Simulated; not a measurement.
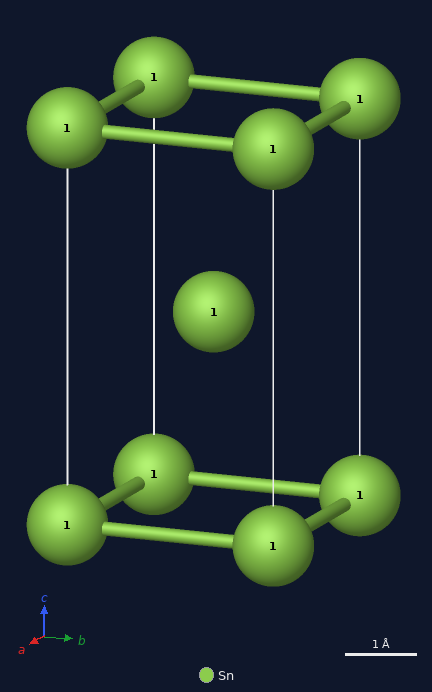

Reference structure: a symmetric starting cell of Sn. The picture is a ball-and-stick view of the conventional cell (2 times the calculation's cell), seen slightly off an axis. Lengths and directions refer to the drawn axes.

Theory: DFT PBEsol, scalar-relativistic, plane waves, PAW. Settings: plane-wave cutoff 420 eV; k-point mesh 16 × 16 × 16; occupations gaussian; smearing width 0.1 eV; no spin polarisation.

The variant: The cell is strained by +2.6 % along b, +1.4 % along c, +0.9 % along a (volume +4.9 %), the atoms keeping their fractional coordinates. No relaxation follows. The starting cell wasn't computed here and needn't be at equilibrium, so the pressure needn't be due to the change alone.

The input:
```yaml
crystal:
  lattice:
    - [-1.60443045, 1.6323481125, 2.955594405]
    - [1.60443045, -1.6323481125, 2.955594405]
    - [1.60443045, 1.6323481125, -2.955594405]
  atoms:
    - { symbol: Sn, position: [0.0, 0.0, 0.0] }
basis:
  ecutwfc: 420
kpoints:
  mp_grid: { grid: [16, 16, 16] }
hamiltonian:
  xc: pbesol
scf:
  occupations: { method: gaussian, width: 0.1 }
output:
  forces: true
  stress: true
  eigenvalues: true
  populations: true
```

Launched with:
```bash
dft run input.yaml --threads 1 --pin off --max-ram 1331MiB --backend cpu --events-out ev --progress --plain --runs-dir out
```

Question: What does the calculation give for the changed structure?

Answer: Near-neighbour distances before and after: Sn–Sn 3.181 → 3.209 to 3.265 Å. The space group (tolerance 0.01 Å) goes from I4/mmm (No. 139) to Immm (No. 71). The pressure is −5.6 GPa (not all of it need come from the change, since the unchanged cell can be under pressure at this level too). The principal stresses (compression positive) are −4.4 GPa along a, −5.6 GPa along b, −6.8 GPa along c. All forces vanish by symmetry.

The changed structure in the same view:

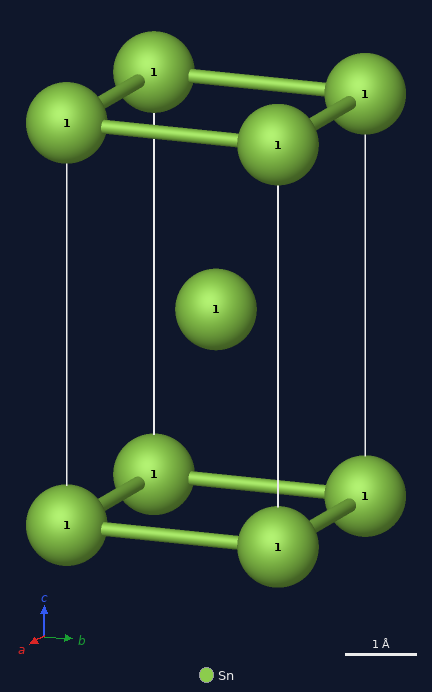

Time and hardware: the PBEsol single point behind this took 18 s (wall time) on one thread (processor not recorded). The program was a development build.
